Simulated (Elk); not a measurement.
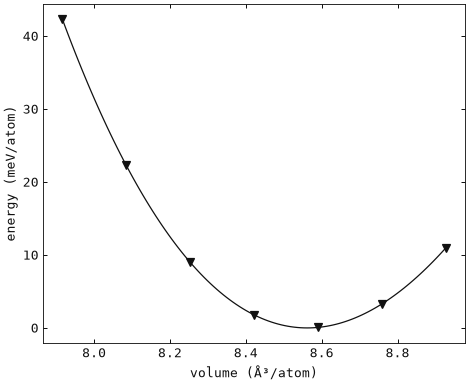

The picture above shows the energy against volume for AlN, space group Fm-3m (No. 225).

Starting cell:
```cif
data_structure
_symmetry_space_group_name_H-M 'P 1'
_symmetry_Int_Tables_number 1
_cell_length_a 2.8772
_cell_length_b 2.8772
_cell_length_c 2.8772
_cell_angle_alpha 60.000
_cell_angle_beta 60.000
_cell_angle_gamma 60.000
_cell_volume 16.84
loop_
_atom_site_label
_atom_site_type_symbol
_atom_site_fract_x
_atom_site_fract_y
_atom_site_fract_z
_atom_site_occupancy
Al1 Al 0.50000 0.50000 0.50000 1
N1 N 0.00000 0.00000 0.00000 1
```

Computed with Elk 11.2.3 (patched build): all-electron LAPW DFT, no spin polarisation; energies at scaled volumes of the given cell, shape and fractions fixed, counted from the fit's minimum, third-order Birch-Murnaghan fit. Level: revPBE.

- k mesh: 9×9×9
- occupations: Fermi–Dirac
- smearing width: 0.05 eV
- potentials: APW+lo
- program settings: rgkmax 8

This calculation gives: equilibrium volume 8.56 Å³/atom and bulk modulus 243 GPa.

Now the level changes from revPBE to revPBE with D4. How do these quantities change?

The equilibrium volume falls from 8.56 to 8.10 Å³/atom (−5.4 %) and the bulk modulus rises from 243 to 278 GPa (+14 %).

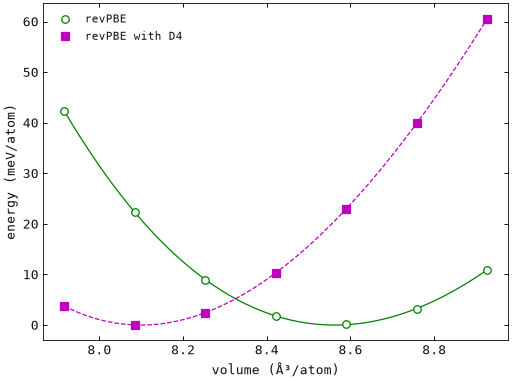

The two results together.

For both, limits of the calculation: basis light for moduli.

V0 and the bulk modulus come from third-order Birch–Murnaghan fits.

Timing: the revPBE equation of state behind this (2 atoms in its input) took 78 s on 4 threads of Arm Neoverse N1. The host was shared, so the time is rough.
